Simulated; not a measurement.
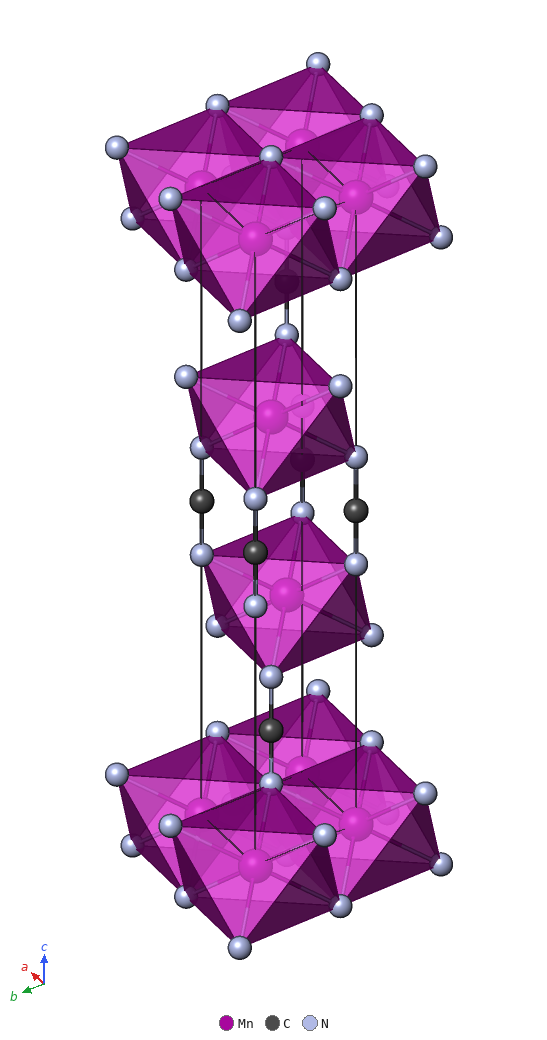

The figure gives a polyhedral picture of the atoms, viewed from a general direction. Thin lines show the conventional unit cell, with boundary atoms drawn in all their periodic places. A few atoms beyond the faces are included.

Cell constants: a = 3.358 Å, b = 3.358 Å, c = 14.347 Å, α = 90.00°, β = 90.00°, γ = 120.00°.

The composition is MnCN2.

Q: What lattice type does the structure have?

A: Rhombohedral (trigonal R) lattice; the crystal system is trigonal.

Q: Space group?

A: R-3m (No. 166), with Mn on 3a, C on 3b and N on 6c.

Q: Name the structure type.

A: Delafossite (3R) type.

Q: Give the coordination environment of N.

A: Each N has three Mn and one C in a distorted tetrahedral arrangement (about 2.3 Å to Mn, 1.2 Å to C).

Q: What is C bonded to?

A: Each C has two N in a linear arrangement at about 1.2 Å.

It goes back to a measured structure from the Crystallography Open Database. Earlier steps of the study may have refined or changed the cell and positions. The program was used for an electronic-structure calculation on it.

At this level of theory the cell isn't at rest (stretched, at -7 GPa and force components up to 0.8 eV/Å), so its distances can differ from those at equilibrium, the more so the softer the solid.

The run behind this (4 atoms in its input) took 6.4 s (wall time) on 2 threads of Intel Xeon Platinum 8375C (Ice Lake), with a peak memory of 0.48 GiB. The command was `dft run input.yaml --threads 2 --pin off --max-ram 6144MiB --backend cpu --events-out ev --progress --plain --runs-dir out`. The host was shared, and the program was a development build.
